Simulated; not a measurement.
**Geometry relaxation of InGaP₂ (part 1 of 2)**

The run: geometry relaxation of InGaP₂ (8 atoms in the cell). Method and program: DFT PBEsol, scalar-relativistic, plane waves, PAW, no spin polarisation.

The structure derives from a Materials Project entry. It belongs to a series of runs on one base structure; here: 2 of 4 Ga sites taken by In, cell and atoms relaxed. Figures and captions count atoms from 1; the log counts them from 0 in places.

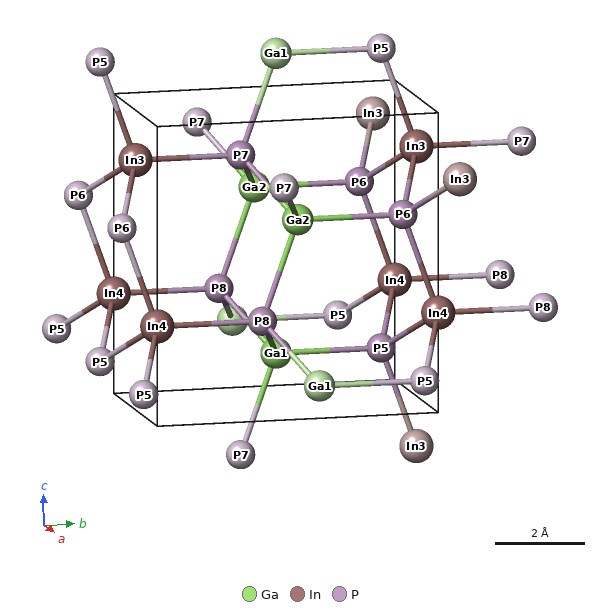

**Figure 1.** The structure as given in the input (ball-and-stick view of the cell of the calculation, seen slightly off an axis; neighbours outside the cell are drawn fainter; atoms are numbered from 1 in the order of the input).

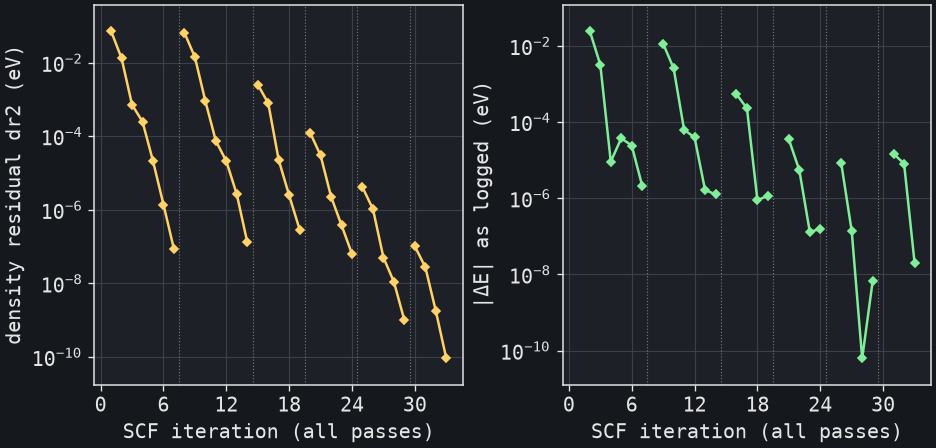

**Figure 2.** Convergence of the self-consistent field: density residual dr2 and size of the energy change against the SCF iteration. The dotted lines part the SCF passes of the relaxation: geometry steps, rejected trials and re-solves on a re-selected basis. The 6 passes take 4 to 7 iterations each, 33 in all.

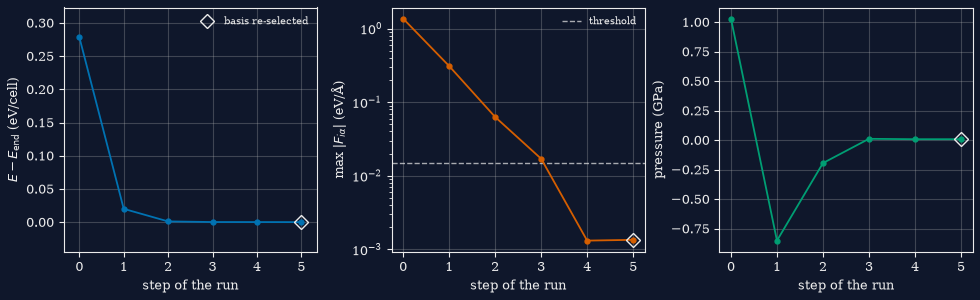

**Figure 3.** Progress of the relaxation, step by step (the first geometry is step 0 here and step 1 in the log).

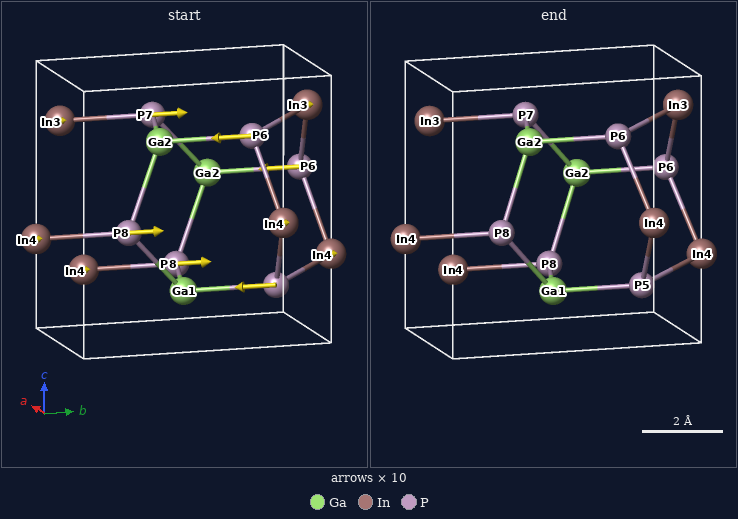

**Figure 4.** Before (left) and after (right) the relaxation, at one scale (ball-and-stick view of the cell of the calculation, seen at an oblique angle). The yellow arrows give the displacements (without the part carried along by the change of the cell), magnified 10 times. The largest moves relative to the cell, 0.11 Å, are those of P5 and P6. By element the largest moves are P 0.11 Å, In 0.02 Å. Ga stays in place. Cell: a 3.991 → 3.987 Å (−0.1 %), b 6.564 → 6.595 Å (+0.5 %), c 6.913 → 6.904 Å (−0.1 %). Volume +0.2 %. Among the contacts that change: Ga1–P5 2.457 → 2.357 Å, In3–P7 2.457 → 2.545 Å, In3–P5 2.448 → 2.493 Å, Ga1–P7 2.448 → 2.416 Å. Among the angles that change: P5–In3–P6 109.2° → 106.2°, In3–P6–In3 109.2° → 106.2°, P5–In3–P7 109.7° → 112.6°. The space group stays P3m1 (No. 156). The energy falls by 0.279 eV per cell of the calculation in 4 geometry steps. The largest force component goes from 1.4 to 0.0014 eV/Å. Pressure: 1.03 GPa at the start and 0.01 GPa at the end. A last SCF at the same geometry on a re-selected plane-wave basis shifts the energy by −0.1 meV per cell of the calculation. (Atoms are counted from 1 in the order of the input.)

The input and output of the run follow.

The input
```yaml
crystal:
  lattice:
    - [1.9956918673, 3.4566397105, 0.0]
    - [0.0, 0.0, 6.5643171598]
    - [5.987075602, -3.4566397105, 0.0]
  atoms:
    - { symbol: Ga, position: [0.5, 0.499873659, 0.1666666667] }
    - { symbol: Ga, position: [1.0, 0.499873659, 0.6666666667] }
    - { symbol: In, position: [0.5, -0.000126341, 0.8333333333] }
    - { symbol: In, position: [1.0, -0.000126341, 0.3333333333] }
    - { symbol: P, position: [0.5, 0.874126341, 0.1666666667] }
    - { symbol: P, position: [1.0, 0.874126341, 0.6666666667] }
    - { symbol: P, position: [0.5, 0.374126341, 0.8333333333] }
    - { symbol: P, position: [1.0, 0.374126341, 0.3333333333] }
basis:
  ecutwfc: 420
kpoints:
  mp_grid: { grid: [8, 4, 4] }
hamiltonian:
  xc: pbesol
scf:
  occupations: { method: gaussian, width: 0.02 }
output:
  forces: true
  stress: true
  eigenvalues: true
relax:
  adjacent_minimum: "off"
  f_tol: 0.015
  max_steps: 60
  cell: { stress_tol: 0.15 }
```

Launch command:
```bash
dft run input.yaml --threads 1 --pin off --max-ram 2560MiB --backend cpu --events-out ev --progress --plain --runs-dir out
```

Output
```
Engine: dft, x86_64-unknown-linux-gnu
Pseudopotentials: kind: paw
Pseudopotential: Ga, paw, valence charge 13, recommended cutoff 420 eV (normal), Ga.paw
Pseudopotential: In, paw, valence charge 13, recommended cutoff 420 eV (normal), In.paw
Pseudopotential: P, paw, valence charge 5, recommended cutoff 420 eV (normal), P.paw
Functional definition: PBEsol
  exchange = pbesol_x
  correlation = pbesol_c
Crystal: 8 atoms, lattice volume = 181.133 Å³
Basis set: ecut = 420 eV, 3543 PW (Γ), exchange–correlation on 54×90×96 points (8 copies of the dense FFT grid, shifted against one another)
Bands: 44, of which v1, the nominal top of the filled ones, is band 36 counted from 1 (35 counted from 0)
Symmetry: 4 space group operations
Space group: P3m1 (ITA 156), of the structure as read, at distance tolerance 5.7e-5 Å
k-points: 50 of 128 (time reversal used)
Non-local potential: Ga, projectors of the file, l = 0: 2, l = 1: 2, l = 2: 3, l = 3: 1
Non-local potential: In, projectors of the file, l = 0: 2, l = 1: 2, l = 2: 2, l = 3: 2
Non-local potential: P, projectors of the file, l = 0: 2, l = 1: 2, l = 2: 2
PAW form: soft (Blöchl's): semilocal exchange-correlation on the pseudo side does not see the compensation charge
PAW frozen core: Ga, regenerated for the run's functional, and the local potential with it (the file was generated under x = pbe(κ = 0.804, μ = 0.2195149727645171), c = pbe(β = 0.06672455060314922))
PAW frozen core: In, regenerated for the run's functional, and the local potential with it (the file was generated under x = pbe(κ = 0.804, μ = 0.2195149727645171), c = pbe(β = 0.06672455060314922))
PAW frozen core: P, regenerated for the run's functional, and the local potential with it (the file was generated under x = pbe(κ = 0.804, μ = 0.2195149727645171), c = pbe(β = 0.06672455060314922))
PAW one-centre angular grid: Ga, 590 points (default); XC on 64 Gauss nodes
PAW one-centre angular grid: In, 590 points (default); XC on 64 Gauss nodes
PAW one-centre angular grid: P, 110 points (default); XC on 64 Gauss nodes
Initial density: superposition of atomic densities (neutral atoms: chi_scale 0, normalization atom), corrected by the library's trained network
Initial wavefunctions: pseudopotential atomic-orbital guess
Functional: x = pbesol(κ = 0.804, μ = 0.12345679012345678), c = pbesol(β = 0.046)
SCF iter   1: F=—  HF=-21499.247721 eV  |F-HF|=—  |Δ(HF+E_count)|=         —  Δρ=5.00e-3  dr2=7.26e-2  ethr=1.77e-3  ⟨swp⟩=8.9  Hψ=10529  notcnv=0  defer=1
preconditioner: auto → Resta (q_TF=auto, 2.339 Å⁻¹)  ε∞=4.0  [insulator: Δε(μ)=0.684 eV  Ē_g=13.503 eV  σ=0.020 eV  W_gap=1.00  n_scr=38 (ndim 8)  ℏωp=23.4 eV  f_vac=0.027  D(μ)=0.00/eV (n_scr^D=0)  ε∞_Penn≈4.0]
SCF iter   2: F=—  HF=-21499.223191 eV  |F-HF|=—  |Δ(HF+E_count)|=   2.45e-2  Δρ=2.12e-3  dr2=1.32e-2  ethr=1.01e-4  ⟨swp⟩=2.6  Hψ=3370  notcnv=0  defer=164
SCF iter   3: F=—  HF=-21499.220002 eV  |F-HF|=—  |Δ(HF+E_count)|=   3.19e-3  Δρ=5.69e-4  dr2=7.17e-4  ethr=1.84e-5  ⟨swp⟩=2.6  Hψ=4206  notcnv=0  defer=164
SCF iter   4: F=—  HF=-21499.220011 eV  |F-HF|=—  |Δ(HF+E_count)|=   9.08e-6  Δρ=3.19e-4  dr2=2.49e-4  ethr=9.96e-7  ⟨swp⟩=2.0  Hψ=3903  notcnv=0  defer=164
SCF iter   5: F=—  HF=-21499.219973 eV  |F-HF|=—  |Δ(HF+E_count)|=   3.75e-5  Δρ=8.91e-5  dr2=2.12e-5  ethr=3.46e-7  ⟨swp⟩=2.0  Hψ=3834  notcnv=0  defer=164
SCF iter   6: F=—  HF=-21499.219998 eV  |F-HF|=—  |Δ(HF+E_count)|=   2.41e-5  Δρ=2.75e-5  dr2=1.39e-6  ethr=2.94e-8  ⟨swp⟩=2.0  Hψ=2844  notcnv=0  defer=164
SCF iter   7: F=-21499.220000 eV  HF=-21499.220000 eV  |F-HF|=9.07e-8  |Δ(HF+E_count)|=   2.11e-6  Δρ=6.26e-6  dr2=8.50e-8  ethr=1.39e-10  ⟨swp⟩=10.7  Hψ=11559  notcnv=0
SCF 1 converged in 7 iterations: F = -21499.220000 eV  dr2 = 8.50e-8
  greatest PAW one-centre occupation: 0.994 electrons in one spin orbital (limit 2), on the Ga atom at site 1 (counted from 0), in its partial waves of l = 2
relax step   1: F+E_penalty+E_count = -21499.21999972 eV  Δ(F+E_penalty+E_count) = +0.000e0 eV  max|allowed force component| = 1.364e0 eV/Å  Δτ_max = 0.0000 Å  P = +1.029 GPa  Ω = 181.133 Å³  (7 SCF iters, dr2 threshold 1.00e-7 eV, accepted)
Crystal: 8 atoms, lattice volume = 183.502 Å³
Basis set: ecut = 420 eV, 3593 PW (Γ), exchange–correlation on 54×90×96 points (8 copies of the dense FFT grid, shifted against one another)
Initial density: handed on by an earlier stage of this run
Initial wavefunctions: those handed on with the density
iter 1 solved again at ethr=8.93e-5 eV; its pass at ethr=3.10e-3 eV (dr2=6.43e-2 eV) is discarded
SCF iter   1: F=—  HF=-21499.492670 eV  |F-HF|=—  |Δ(HF+E_count)|=         —  Δρ=5.23e-3  dr2=6.55e-2  ethr=8.93e-5  ⟨swp⟩=2.4  Hψ=11864  notcnv=0
preconditioner: auto → Resta (q_TF=auto, 2.334 Å⁻¹)  ε∞=4.0  [insulator: Δε(μ)=0.597 eV  Ē_g=13.439 eV  σ=0.020 eV  W_gap=1.00  n_scr=38 (ndim 8)  ℏωp=23.3 eV  f_vac=0.023  D(μ)=0.00/eV (n_scr^D=0)  ε∞_Penn≈4.0]
SCF iter   2: F=—  HF=-21499.481285 eV  |F-HF|=—  |Δ(HF+E_count)|=   1.14e-2  Δρ=2.86e-3  dr2=1.42e-2  ethr=8.93e-5  ⟨swp⟩=3.0  Hψ=3272  notcnv=0
SCF iter   3: F=—  HF=-21499.478702 eV  |F-HF|=—  |Δ(HF+E_count)|=   2.58e-3  Δρ=5.92e-4  dr2=8.98e-4  ethr=1.97e-5  ⟨swp⟩=3.0  Hψ=3289  notcnv=0
SCF iter   4: F=—  HF=-21499.478639 eV  |F-HF|=—  |Δ(HF+E_count)|=   6.26e-5  Δρ=2.01e-4  dr2=7.46e-5  ethr=1.25e-6  ⟨swp⟩=2.0  Hψ=4050  notcnv=0
SCF iter   5: F=—  HF=-21499.478600 eV  |F-HF|=—  |Δ(HF+E_count)|=   3.93e-5  Δρ=9.38e-5  dr2=2.10e-5  ethr=1.04e-7  ⟨swp⟩=2.0  Hψ=4010  notcnv=0
SCF iter   6: F=—  HF=-21499.478602 eV  |F-HF|=—  |Δ(HF+E_count)|=   1.64e-6  Δρ=3.15e-5  dr2=2.62e-6  ethr=2.92e-8  ⟨swp⟩=2.0  Hψ=3980  notcnv=0
SCF iter   7: F=-21499.478603 eV  HF=-21499.478603 eV  |F-HF|=1.06e-7  |Δ(HF+E_count)|=   1.26e-6  Δρ=8.16e-6  dr2=1.31e-7  ethr=1.11e-9  ⟨swp⟩=8.0  Hψ=10004  notcnv=0
SCF 2 converged in 7 iterations: F = -21499.478603 eV  dr2 = 1.31e-7
relax step   2: F+E_penalty+E_count = -21499.47860303 eV  Δ(F+E_penalty+E_count) = -2.586e-1 eV  max|allowed force component| = 3.098e-1 eV/Å  Δτ_max = 0.1205 Å  P = -0.852 GPa  Ω = 183.502 Å³  energy of the carried Pulay correction = -5.669e-4 eV  (7 SCF iters, dr2 threshold 8.00e-7 eV, accepted)
Crystal: 8 atoms, lattice volume = 181.999 Å³
Basis set: ecut = 420 eV, 3545 PW (Γ), exchange–correlation on 54×90×96 points (8 copies of the dense FFT grid, shifted against one another)
iter 1 solved again at ethr=3.47e-6 eV; its pass at ethr=3.10e-3 eV (dr2=2.50e-3 eV) is discarded
SCF iter   1: F=—  HF=-21499.498317 eV  |F-HF|=—  |Δ(HF+E_count)|=         —  Δρ=1.25e-3  dr2=2.54e-3  ethr=3.47e-6  ⟨swp⟩=3.0  Hψ=11721  notcnv=0
preconditioner: auto → Resta (q_TF=auto, 2.338 Å⁻¹)  ε∞=4.0  [insulator: Δε(μ)=0.572 eV  Ē_g=13.465 eV  σ=0.020 eV  W_gap=1.00  n_scr=38 (ndim 8)  ℏωp=23.4 eV  f_vac=0.019  D(μ)=0.00/eV (n_scr^D=0)  ε∞_Penn≈4.0]
SCF iter   2: F=—  HF=-21499.497780 eV  |F-HF|=—  |Δ(HF+E_count)|=   5.37e-4  Δρ=6.87e-4  dr2=7.98e-4  ethr=3.47e-6  ⟨swp⟩=1.3  Hψ=2238  notcnv=0
SCF iter   3: F=—  HF=-21499.497551 eV  |F-HF|=—  |Δ(HF+E_count)|=   2.29e-4  Δρ=8.05e-5  dr2=2.26e-5  ethr=1.11e-6  ⟨swp⟩=2.0  Hψ=2929  notcnv=0
SCF iter   4: F=—  HF=-21499.497550 eV  |F-HF|=—  |Δ(HF+E_count)|=   8.86e-7  Δρ=3.14e-5  dr2=2.45e-6  ethr=3.14e-8  ⟨swp⟩=2.9  Hψ=4394  notcnv=0
SCF iter   5: F=-21499.497551 eV  HF=-21499.497551 eV  |F-HF|=3.22e-7  |Δ(HF+E_count)|=   1.16e-6  Δρ=1.26e-5  dr2=2.90e-7  ethr=1.11e-9  ⟨swp⟩=7.8  Hψ=10087  notcnv=0
SCF 3 converged in 5 iterations: F = -21499.497551 eV  dr2 = 2.90e-7
relax step   3: F+E_penalty+E_count = -21499.49755066 eV  Δ(F+E_penalty+E_count) = -1.895e-2 eV  max|allowed force component| = 6.298e-2 eV/Å  Δτ_max = 0.0238 Å  P = -0.195 GPa  Ω = 181.999 Å³  energy of the carried Pulay correction = -2.081e-4 eV  (5 SCF iters, dr2 threshold 8.00e-7 eV, accepted)
Crystal: 8 atoms, lattice volume = 181.527 Å³
Basis set: ecut = 420 eV, 3537 PW (Γ), exchange–correlation on 54×90×96 points (8 copies of the dense FFT grid, shifted against one another)
iter 1 solved again at ethr=1.52e-7 eV; its pass at ethr=3.10e-3 eV (dr2=1.10e-4 eV) is discarded
SCF iter   1: F=—  HF=-21499.498520 eV  |F-HF|=—  |Δ(HF+E_count)|=         —  Δρ=2.38e-4  dr2=1.25e-4  ethr=1.52e-7  ⟨swp⟩=3.0  Hψ=11225  notcnv=0
preconditioner: auto → Resta (q_TF=auto, 2.339 Å⁻¹)  ε∞=4.0  [insulator: Δε(μ)=0.604 eV  Ē_g=13.478 eV  σ=0.020 eV  W_gap=1.00  n_scr=38 (ndim 8)  ℏωp=23.4 eV  f_vac=0.019  D(μ)=0.00/eV (n_scr^D=0)  ε∞_Penn≈4.0]
SCF iter   2: F=—  HF=-21499.498485 eV  |F-HF|=—  |Δ(HF+E_count)|=   3.49e-5  Δρ=1.21e-4  dr2=3.01e-5  ethr=1.52e-7  ⟨swp⟩=2.1  Hψ=2621  notcnv=0
SCF iter   3: F=—  HF=-21499.498480 eV  |F-HF|=—  |Δ(HF+E_count)|=   5.44e-6  Δρ=2.82e-5  dr2=2.27e-6  ethr=4.19e-8  ⟨swp⟩=2.5  Hψ=3397  notcnv=0
SCF iter   4: F=—  HF=-21499.498480 eV  |F-HF|=—  |Δ(HF+E_count)|=   1.30e-7  Δρ=1.39e-5  dr2=3.79e-7  ethr=6.28e-10  ⟨swp⟩=8.3  Hψ=10254  notcnv=0
SCF iter   5: F=-21499.498480 eV  HF=-21499.498480 eV  |F-HF|=3.41e-8  |Δ(HF+E_count)|=   1.56e-7  Δρ=5.52e-6  dr2=6.27e-8  ethr=5.27e-10  ⟨swp⟩=5.0  Hψ=8462  notcnv=0
SCF 4 converged in 5 iterations: F = -21499.498480 eV  dr2 = 6.27e-8
relax step   4: F+E_penalty+E_count = -21499.49847989 eV  Δ(F+E_penalty+E_count) = -9.292e-4 eV  max|allowed force component| = 1.706e-2 eV/Å  Δτ_max = 0.0030 Å  P = +0.011 GPa  Ω = 181.527 Å³  energy of the carried Pulay correction = -9.475e-5 eV  (5 SCF iters, dr2 threshold 4.52e-7 eV, accepted)
Crystal: 8 atoms, lattice volume = 181.526 Å³
iter 1 solved again at ethr=5.44e-9 eV; its pass at ethr=3.10e-3 eV (dr2=3.92e-6 eV) is discarded
```

Run time: the PBEsol cell relaxation behind this (8 atoms in its input) took 3.8 min of wall time on one thread of Intel Xeon Platinum 8259CL (Skylake/Cascade Lake), with a peak memory of 0.64 GiB. The host was shared with other jobs. The program was a development build.
